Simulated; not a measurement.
**Run report: BaTiO3, molecular dynamics (part 3 of 4)**

The same run, continued: BaTiO3 (slab, 30 atoms in the cell); DFT PBE, scalar-relativistic, plane waves, PAW, PAW set soft_1, no spin polarisation; cutoff 420 eV, 2×2×1 k-mesh, Fermi–Dirac smearing of 0.05 eV. The structure derives from a Materials Project entry. One setting was made poor on purpose. The input holds or restrains some coordinates. It belongs to a series of runs on one base structure; here: dynamics from the start.

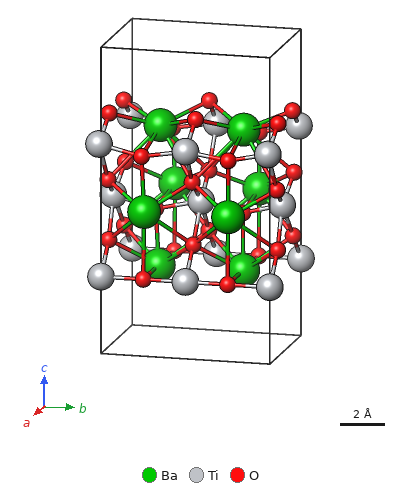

Figure 1. The geometry at step 19 of the log (ball-and-stick view of the cell of the calculation, with the vacuum cut short, seen slightly off an axis).

## Output, continued
```
  k-point 2: bands = ["-56.1414", "-56.0178", "-54.5926", "-53.4468", "-52.7379", "-52.5984", "-32.4541", "-32.4092", "-32.3516", "-32.3094", "-32.2770", "-32.2533", "-30.9065", "-30.8966", "-30.7897", "-29.9990", "-29.8770", "-29.7425", "-29.2618", "-29.1712", "-29.1055", "-29.0200", "-28.9943", "-28.8992", "-25.4127", "-25.2176", "-23.0516", "-22.7559", "-22.2051", "-22.1045", "-16.5409", "-15.9370", "-15.5207", "-15.3134", "-15.2539", "-15.0076", "-14.4193", "-14.3953", "-14.1780", "-14.0618", "-13.7844", "-13.6633", "-13.5034", "-13.2670", "-13.1288", "-12.9910", "-12.8486", "-12.7249", "-10.8382", "-10.4994", "-10.3968", "-10.3921", "-10.2579", "-10.2269", "-8.4428", "-8.2949", "-8.0974", "-8.0072", "-7.9896", "-7.8167", "-7.4931", "-7.4759", "-7.3667", "-7.2610", "-7.2143", "-6.9374", "-3.9336", "-2.9183", "-2.5078", "-2.4913", "-2.2751", "-2.0572", "-1.9511", "-1.7779", "-1.6851", "-1.5169", "-1.4561", "-1.2819", "-1.2489", "-1.2110", "-1.1155", "-0.9967", "-0.9462", "-0.8719", "-0.8393", "-0.8155", "-0.5827", "-0.4438", "-0.4356", "-0.2583", "-0.1498", "-0.0563", "0.0533", "0.0835", "0.2025", "0.2331", "0.2561", "0.3224", "0.3714", "0.4861", "0.5336", "0.6079", "0.6260", "0.7192", "0.7819", "0.9366", "0.9952", "1.1915", "1.3109", "1.3121", "1.4119", "1.5113", "1.5533", "1.5707", "1.7000", "1.8914", "1.9269", "2.4857", "2.5110", "2.6186", "2.7035", "2.7229", "2.8119", "2.8409", "2.8889", "3.0145", "3.0990", "3.3414", "3.9270", "4.0674", "4.6195", "4.8625", "4.9594", "5.1183", "5.1846", "5.2447", "5.4783", "6.0932", "6.1664", "6.3936", "6.4841", "6.5869", "6.7353", "6.7743", "6.7837", "7.0782", "7.0946", "7.2756", "7.3573", "7.3835"]
  k-point 3: bands = ["-56.1414", "-56.0178", "-54.5926", "-53.4468", "-52.7379", "-52.5984", "-32.4541", "-32.4042", "-32.3515", "-32.3094", "-32.2822", "-32.2533", "-30.9065", "-30.8966", "-30.7894", "-29.9990", "-29.8770", "-29.7429", "-29.2617", "-29.1712", "-29.1055", "-29.0194", "-28.9881", "-28.9063", "-25.4080", "-25.2227", "-23.0470", "-22.7611", "-22.1872", "-22.1233", "-16.2706", "-16.2504", "-15.5092", "-15.2933", "-15.2476", "-14.9910", "-14.4169", "-14.3908", "-14.1926", "-14.0441", "-13.7904", "-13.6276", "-13.4603", "-13.3167", "-13.1632", "-12.9778", "-12.8825", "-12.7382", "-10.7219", "-10.6247", "-10.4282", "-10.3956", "-10.2557", "-10.2182", "-8.4014", "-8.2856", "-8.0871", "-8.0459", "-7.9989", "-7.8412", "-7.5530", "-7.5072", "-7.2641", "-7.2381", "-7.1511", "-7.0493", "-3.0118", "-2.9924", "-2.7189", "-2.6771", "-2.1878", "-2.1200", "-2.0860", "-2.0433", "-1.9739", "-1.7373", "-1.3979", "-1.3478", "-1.2690", "-1.1873", "-1.1326", "-1.0302", "-0.9408", "-0.8447", "-0.6559", "-0.5131", "-0.4199", "-0.3491", "-0.2814", "-0.2080", "-0.1810", "-0.0473", "-0.0179", "0.0781", "0.1085", "0.1381", "0.2879", "0.2922", "0.3578", "0.4376", "0.4831", "0.5281", "0.6799", "0.7430", "0.8392", "0.9015", "1.0615", "1.0803", "1.1620", "1.2063", "1.3220", "1.4145", "1.5444", "1.7182", "2.0369", "2.1279", "2.2132", "2.3108", "2.3489", "2.4531", "2.6034", "2.6666", "2.7788", "2.7886", "3.0454", "3.1888", "3.3317", "3.4372", "3.6899", "3.7229", "4.7905", "4.8649", "4.9758", "5.1260", "5.4381", "5.7221", "5.7560", "5.8342", "5.8624", "5.9822", "6.3048", "6.6368", "6.7618", "6.8782", "6.9278", "6.9851", "6.9942", "7.1158", "7.1215", "7.3190"]
--- MD trajectory: 100 steps, t = 0.0 → 100.0 fs ---
  final state: T = 593.4 K   F+E_penalty+E_count = -60942.81039566 eV   E_kin = 1.534010 eV
  conserved energy: peak-to-peak 3.965e-3 eV (1.322e-4 eV/atom) over 100.0 fs
```

## Trajectory as extended XYZ (Å, eV, eV/Å), 17 of the 101 frames kept, from step=0 to step=100
```
30
Lattice="5.6677 0.0000 0.0000 0.0000 8.0154 0.0000 0.0000 0.0000 19.0846" Properties=species:S:1:pos:R:3:forces:R:3 step=0 time_fs=0.0 energy=-60944.67936 temperature=700.0
Ba    2.8339    2.0038    1.0000    0.0000   0.0000   2.5189
Ti    0.0000    0.0000    1.0000    0.0000   0.0000   7.7630
O     1.4169    0.0000    2.4169   -1.6968   0.0000  -4.0320
O     4.2508    0.0000    2.4169    1.6968   0.0000  -4.0320
O     0.0000    2.0038    1.0000    0.0000   0.0000  -2.2515
Ba    0.0000    2.0038    4.2168    0.0000   0.0000   0.0215
Ti    2.8339    0.0000    4.1985    0.0000   0.0000  -0.0321
O     4.2091    0.0000    5.3157    0.0543   0.0000   0.0082
O     1.4586    0.0000    5.3157   -0.0543   0.0000   0.0082
O     2.8339    2.0038    3.6740    0.0000   0.0000   0.0277
Ba    2.8339    2.0038    7.6380    0.0000   0.0000  -0.0104
Ti    0.0000    0.0000    7.2001    0.0000   0.0000  -0.0185
O     1.3645    0.0000    8.3207   -0.0096   0.0000   0.0112
O     4.3033    0.0000    8.3207    0.0096   0.0000   0.0112
O     0.0000    2.0038    6.8151    0.0000   0.0000   0.0067
Ba    2.8339    6.0115    1.0000    0.0000   0.0000   2.5189
Ti    0.0000    4.0077    1.0000    0.0000   0.0000   7.7630
O     1.4169    4.0077    2.4169   -1.6968   0.0000  -4.0320
O     4.2508    4.0077    2.4169    1.6968   0.0000  -4.0320
O     0.0000    6.0115    1.0000    0.0000   0.0000  -2.2515
Ba    0.0000    6.0115    4.2168    0.0000   0.0000   0.0215
Ti    2.8339    4.0077    4.1985    0.0000   0.0000  -0.0321
O     4.2091    4.0077    5.3157    0.0542   0.0000   0.0082
O     1.4586    4.0077    5.3157   -0.0542   0.0000   0.0082
O     2.8339    6.0115    3.6740    0.0000   0.0000   0.0277
Ba    2.8339    6.0115    7.6380    0.0000   0.0000  -0.0104
Ti    0.0000    4.0077    7.2001    0.0000   0.0000  -0.0185
O     1.3645    4.0077    8.3207   -0.0096   0.0000   0.0112
O     4.3033    4.0077    8.3207    0.0096   0.0000   0.0112
O     0.0000    6.0115    6.8151    0.0000   0.0000   0.0067
30
Lattice="5.6677 0.0000 0.0000 0.0000 8.0154 0.0000 0.0000 0.0000 19.0846" Properties=species:S:1:pos:R:3:forces:R:3 step=6 time_fs=6.0 energy=-60944.34117 temperature=637.0
Ba    2.8339    2.0038    1.0000    0.0110  -0.0566   2.5328
Ti    0.0000    0.0000    1.0000   -0.0710   0.0054   7.7387
O     1.4169    0.0000    2.4169   -1.6963  -0.1043  -3.9357
O     4.2508    0.0000    2.4169    1.8109  -0.0834  -4.1798
O     0.0000    2.0038    1.0000    0.0058   0.0573  -2.2242
Ba    0.0071    2.0180    4.2112   -0.0870  -0.2846   0.1228
Ti    2.8210   -0.0479    4.1952    1.1668   0.7435   0.0955
O     4.2516    0.0069    5.3121   -0.0873  -0.2862  -0.1960
O     1.5476    0.0403    5.3585   -0.8980  -0.3171   0.2882
O     2.8336    1.9461    3.6720    0.0037   0.7894  -0.0797
Ba    2.8285    2.0247    7.6335    0.1052  -0.1074  -0.0116
Ti   -0.0354   -0.0351    7.2160    1.4323   0.4190  -0.2394
O     1.4379    0.0018    8.3469   -0.7885   0.0159  -0.5103
O     4.3446    0.0168    8.3346   -0.7900  -0.1054   0.5938
O    -0.0135    1.9728    6.8065    0.1218   0.1885   0.1693
Ba    2.8339    6.0115    1.0000    0.0094   0.0270   2.3899
Ti    0.0000    4.0077    1.0000    0.0022  -0.0134   7.5755
O     1.4169    4.0077    2.4169   -1.5126   0.0221  -3.8395
O     4.2508    4.0077    2.4169    1.5398   0.0184  -3.8207
O     0.0000    6.0115    1.0000    0.0048  -0.0539  -2.2227
Ba   -0.0037    6.0161    4.2084   -0.0208   0.0621   0.2016
Ti    2.8353    4.0142    4.1802    0.3825  -0.3569   1.1459
O     4.2480    3.9885    5.3559   -1.1803   0.2017  -1.0480
O     1.4348    4.0084    5.3147    0.7732   0.0669  -0.4431
O     2.8404    6.0236    3.6849   -0.0545  -0.5467   0.0691
Ba    2.8114    6.0121    7.6362    0.1042   0.0072   0.1199
Ti    0.0226    4.0137    7.2018   -0.9637  -0.1421  -0.9574
O     1.2821    3.9992    8.3517    1.4472  -0.0292   0.7296
O     4.3473    4.0483    8.3375   -0.7287  -0.0965   0.1712
O     0.0392    6.0332    6.8435   -0.0425  -0.0407  -0.2356
30
Lattice="5.6677 0.0000 0.0000 0.0000 8.0154 0.0000 0.0000 0.0000 19.0846" Properties=species:S:1:pos:R:3:forces:R:3 step=12 time_fs=12.0 energy=-60943.66021 temperature=764.2
Ba    2.8339    2.0038    1.0000    0.0190  -0.1024   2.5417
Ti    0.0000    0.0000    1.0000   -0.1232   0.0116   7.6771
O     1.4169    0.0000    2.4169   -1.6749  -0.2217  -3.7986
O     4.2508    0.0000    2.4169    1.8649  -0.1732  -4.2370
O     0.0000    2.0038    1.0000    0.0094   0.1002  -2.1960
Ba    0.0154    2.0341    4.2048   -0.1391  -0.5831   0.1938
Ti    2.8148   -0.0989    4.1922    1.7781   1.6506   0.4082
O     4.3001    0.0082    5.3032   -0.2456  -0.5779  -0.3503
O     1.6328    0.0808    5.4162   -1.2477  -0.5716   0.2673
O     2.8334    1.8959    3.6677    0.0229   1.2828  -0.1873
Ba    2.8224    2.0493    7.6281    0.2098  -0.2828   0.0160
Ti   -0.0663   -0.0735    7.2328    2.4321   1.0415  -0.6670
O     1.5070    0.0044    8.3662   -1.2446   0.0146  -0.7062
O     4.3749    0.0342    8.3654   -1.3974  -0.1992   1.0315
O    -0.0267    1.9407    6.8003    0.2292   0.5360   0.2951
Ba    2.8339    6.0115    1.0000    0.0145   0.0401   2.2620
Ti    0.0000    4.0077    1.0000    0.0144  -0.0272   7.3975
O     1.4169    4.0077    2.4169   -1.3689   0.0489  -3.6960
O     4.2508    4.0077    2.4169    1.4111   0.0420  -3.6394
O     0.0000    6.0115    1.0000    0.0071  -0.0928  -2.1928
Ba   -0.0082    6.0218    4.1988   -0.0091   0.0832   0.3074
Ti    2.8399    4.0192    4.1672    0.5000  -0.6448   1.5561
O     4.2670    3.9705    5.3796   -1.6570   0.3941  -1.4602
O     1.4242    4.0109    5.3036    1.0911   0.1222  -0.4742
O     2.8469    6.0250    3.6994   -0.1020  -0.9889   0.0539
Ba    2.7849    6.0128    7.6344    0.2151   0.0588   0.2911
Ti    0.0419    4.0197    7.1966   -1.5764  -0.2648  -1.0448
O     1.2176    3.9884    8.4055    2.0993  -0.0698   0.8714
O     4.3831    4.0945    8.3610   -1.0154  -0.1604  -0.0526
O     0.0849    6.0573    6.8717   -0.1168  -0.4658  -0.4677
30
Lattice="5.6677 0.0000 0.0000 0.0000 8.0154 0.0000 0.0000 0.0000 19.0846" Properties=species:S:1:pos:R:3:forces:R:3 step=19 time_fs=19.0 energy=-60943.01868 temperature=642.3
Ba    2.8339    2.0038    1.0000    0.0224  -0.1278   2.5430
Ti    0.0000    0.0000    1.0000   -0.1470   0.0212   7.5659
O     1.4169    0.0000    2.4169   -1.6069  -0.3665  -3.5913
O     4.2508    0.0000    2.4169    1.8196  -0.2937  -4.1701
O     0.0000    2.0038    1.0000    0.0088   0.1145  -2.1661
Ba    0.0269    2.0552    4.1963   -0.1422  -0.8993   0.2233
Ti    2.8227   -0.1559    4.1924    1.5678   2.7071   1.2132
O     4.3627   -0.0069    5.2802   -0.4613  -0.8022  -0.4292
O     1.7211    0.1219    5.5047   -0.8639  -0.9063  -0.5237
O     2.8338    1.8604    3.6561    0.0529   1.3679  -0.2116
Ba    2.8143    2.0837    7.6204    0.2964  -0.5598   0.1231
Ti   -0.0878   -0.1180    7.2514    2.2488   2.1650  -0.0452
O     1.5697    0.0084    8.3737   -1.6915  -0.0206  -0.7684
O     4.3809    0.0532    8.4369   -0.7813  -0.4231   0.2736
O    -0.0391    1.9107    6.7999    0.2659   1.0019   0.3221
Ba    2.8339    6.0115    1.0000    0.0116   0.0257   2.1392
Ti    0.0000    4.0077    1.0000    0.0474  -0.0441   7.2678
O     1.4169    4.0077    2.4169   -1.3223   0.0747  -3.6723
O     4.2508    4.0077    2.4169    1.3567   0.0669  -3.5426
O     0.0000    6.0115    1.0000    0.0051  -0.1049  -2.1623
Ba   -0.0146    6.0302    4.1861    0.1081   0.0110   0.2674
Ti    2.8514    4.0199    4.1630    0.4676  -0.8988   1.0920
O     4.2481    3.9560    5.3729   -1.1742   0.5264  -1.0639
O     1.4389    4.0179    5.2753    0.6092   0.1225   0.0750
O     2.8533    5.9990    3.7218   -0.1227  -0.9023  -0.0061
Ba    2.7474    6.0141    7.6329    0.4130   0.1494   0.5315
Ti    0.0551    4.0256    7.1808   -1.2560  -0.5035   0.8301
O     1.1817    3.9710    8.5037    1.1745  -0.0245  -0.5851
O     4.4066    4.1561    8.3916   -0.6187  -0.2657  -0.8166
O     0.1470    6.0770    6.8984   -0.2878  -1.2111  -0.7126
30
Lattice="5.6677 0.0000 0.0000 0.0000 8.0154 0.0000 0.0000 0.0000 19.0846" Properties=species:S:1:pos:R:3:forces:R:3 step=25 time_fs=25.0 energy=-60942.59220 temperature=749.9
Ba    2.8339    2.0038    1.0000    0.0206  -0.1224   2.5501
Ti    0.0000    0.0000    1.0000   -0.1348   0.0301   7.5046
O     1.4169    0.0000    2.4169   -1.5456  -0.4527  -3.4499
O     4.2508    0.0000    2.4169    1.7387  -0.3788  -4.0865
O     0.0000    2.0038    1.0000    0.0044   0.0949  -2.1544
Ba    0.0373    2.0727    4.1889   -0.0977  -1.0391   0.2286
Ti    2.8434   -0.1878    4.2024    1.1147   2.9722   1.6061
O     4.4107   -0.0410    5.2478   -0.5990  -0.6931  -0.3097
O     1.7823    0.1386    5.5766   -0.4689  -1.0724  -1.2762
O     2.8356    1.8607    3.6399    0.0782   1.0629  -0.1125
Ba    2.8075    2.1148    7.6134    0.3182  -0.7723   0.2537
Ti   -0.0893   -0.1427    7.2686    1.5619   2.7494   1.0012
O     1.5869    0.0117    8.3614   -2.0139  -0.0270  -0.7286
O     4.3664    0.0607    8.5122    0.2583  -0.6280  -0.9562
O    -0.0443    1.9066    6.8074    0.1857   1.1561   0.2369
Ba    2.8339    6.0115    1.0000    0.0017  -0.0060   2.1156
Ti    0.0000    4.0077    1.0000    0.0886  -0.0549   7.2898
O     1.4169    4.0077    2.4169   -1.4350   0.0742  -3.8303
O     4.2508    4.0077    2.4169    1.4360   0.0707  -3.6180
O     0.0000    6.0115    1.0000   -0.0003  -0.0857  -2.1564
Ba   -0.0204    6.0382    4.1748    0.3310  -0.2104   0.1373
Ti    2.8660    4.0132    4.1681    0.0436  -1.0212  -0.1068
O     4.2011    3.9552    5.3400    0.1786   0.4451   0.0289
O     1.4683    4.0276    5.2499   -0.3755   0.0094   0.8231
O     2.8563    5.9525    3.7429   -0.0954   0.0085  -0.0959
Ba    2.7130    6.0157    7.6330    0.6733   0.1560   0.6664
Ti    0.0569    4.0271    7.1718   -0.8298  -0.6833   2.3666
O     1.1790    3.9538    8.5845    0.3129   0.0666  -1.8284
O     4.4127    4.2080    8.4012   -0.2085  -0.4158  -1.3056
O     0.1988    6.0671    6.9062   -0.5419  -1.2325  -0.7934
30
Lattice="5.6677 0.0000 0.0000 0.0000 8.0154 0.0000 0.0000 0.0000 19.0846" Properties=species:S:1:pos:R:3:forces:R:3 step=31 time_fs=31.0 energy=-60942.22346 temperature=684.6
Ba    2.8339    2.0038    1.0000    0.0180  -0.1086   2.5657
Ti    0.0000    0.0000    1.0000   -0.1036   0.0389   7.5224
O     1.4169    0.0000    2.4169   -1.5224  -0.4784  -3.4029
O     4.2508    0.0000    2.4169    1.6803  -0.4188  -4.0678
O     0.0000    2.0038    1.0000   -0.0013   0.0650  -2.1585
Ba    0.0494    2.0907    4.1807   -0.0247  -1.0475   0.2695
Ti    2.8766   -0.2032    4.2260    0.6268   2.5604   1.3623
O     4.4539   -0.0964    5.2028   -0.6352  -0.1791   0.0426
O     1.8433    0.1343    5.6333   -0.3288  -0.9781  -1.6495
O     2.8394    1.8855    3.6183    0.1119   0.6215   0.0527
Ba    2.8003    2.1495    7.6059    0.3038  -0.9456   0.3755
Ti   -0.0787   -0.1512    7.2962    1.1431   2.5269   1.5680
O     1.5615    0.0152    8.3304   -2.1314   0.0407  -0.5511
O     4.3540    0.0555    8.5805    0.8670  -0.6588  -1.7815
O    -0.0463    1.9278    6.8218    0.0382   0.9749   0.0910
Ba    2.8339    6.0115    1.0000   -0.0119  -0.0349   2.1770
Ti    0.0000    4.0077    1.0000    0.1305  -0.0588   7.3953
O     1.4169    4.0077    2.4169   -1.6312   0.0594  -4.0806
O     4.2508    4.0077    2.4169    1.5899   0.0640  -3.7875
O     0.0000    6.0115    1.0000   -0.0070  -0.0545  -2.1752
Ba   -0.0264    6.0471    4.1618    0.6982  -0.6529   0.0044
Ti    2.8833    3.9974    4.1731   -1.1433  -1.0674  -1.6588
O     4.1503    3.9642    5.3025    2.1280   0.2053   1.6200
O     1.4949    4.0390    5.2382   -1.2407  -0.2175   1.3581
O     2.8578    5.8982    3.7655   -0.0318   1.3099  -0.2799
Ba    2.6742    6.0179    7.6348    1.0057   0.0717   0.6951
Ti    0.0524    4.0237    7.1784   -0.4489  -0.6770   2.7431
O     1.1843    3.9350    8.6399   -0.0192   0.1275  -2.2758
O     4.4143    4.2598    8.3838   -0.1750  -0.5944  -1.2513
O     0.2475    6.0284    6.8974   -0.8852  -0.4938  -0.7223
30
Lattice="5.6677 0.0000 0.0000 0.0000 8.0154 0.0000 0.0000 0.0000 19.0846" Properties=species:S:1:pos:R:3:forces:R:3 step=38 time_fs=38.0 energy=-60942.38811 temperature=764.9
Ba    2.8339    2.0038    1.0000    0.0196  -0.1099   2.5567
Ti    0.0000    0.0000    1.0000   -0.0643   0.0489   7.6402
O     1.4169    0.0000    2.4169   -1.5648  -0.4120  -3.5028
O     4.2508    0.0000    2.4169    1.6895  -0.3755  -4.1700
O     0.0000    2.0038    1.0000   -0.0049   0.0496  -2.1778
Ba    0.0635    2.1083    4.1720    0.0020  -0.9401   0.4026
Ti    2.9208   -0.1983    4.2652    0.0755   1.6443   0.1761
O     4.4876   -0.1642    5.1527   -0.3736   0.7269   0.6864
O     1.9044    0.1035    5.6559   -0.6155  -0.5373  -1.2343
O     2.8470    1.9312    3.5948    0.1391   0.3022   0.2502
Ba    2.7928    2.1869    7.5983    0.3035  -1.0566   0.4007
Ti   -0.0562   -0.1388    7.3418    0.4096   1.6450   0.7274
O     1.4758    0.0208    8.2807   -1.1707   0.2494   0.2174
O     4.3614    0.0322    8.6129    0.5755  -0.4359  -1.6334
O    -0.0477    1.9778    6.8408   -0.0864   0.4037  -0.0360
Ba    2.8339    6.0115    1.0000   -0.0219  -0.0272   2.3050
Ti    0.0000    4.0077    1.0000    0.1398  -0.0503   7.4789
O     1.4169    4.0077    2.4169   -1.7516   0.0512  -4.2191
O     4.2508    4.0077    2.4169    1.7153   0.0684  -3.9316
O     0.0000    6.0115    1.0000   -0.0113  -0.0340  -2.2143
Ba   -0.0310    6.0553    4.1467    1.1545  -1.3051  -0.0596
Ti    2.8929    3.9696    4.1652   -1.6836  -0.6980  -1.0847
O     4.1468    3.9801    5.3007    2.2372  -0.0303   1.6071
O     1.4947    4.0459    5.2593   -0.7885  -0.5228   0.8440
O     2.8587    5.8702    3.7839    0.0191   1.8652  -0.4757
Ba    2.6322    6.0208    7.6392    1.3230  -0.0556   0.5665
Ti    0.0435    4.0138    7.2098    0.0703  -0.4600   1.3893
O     1.1913    3.9164    8.6444    0.2208   0.1366  -1.7331
O     4.4092    4.3039    8.3318   -0.8833  -0.6589  -0.3165
O     0.2799    5.9715    6.8681   -1.0740   0.5179  -0.4595
```

Timing: the PBE dynamics run behind this (30 atoms in its input) took 14 min (wall time) on 4 threads of Arm Neoverse V2, with a peak memory of 2.9 GiB. Launch command: `dft run input.yaml --threads 4 --pin off --max-ram 10240MiB --backend cpu --events-out ev --progress --plain --runs-dir out`. The host was shared, and the program was a development build.
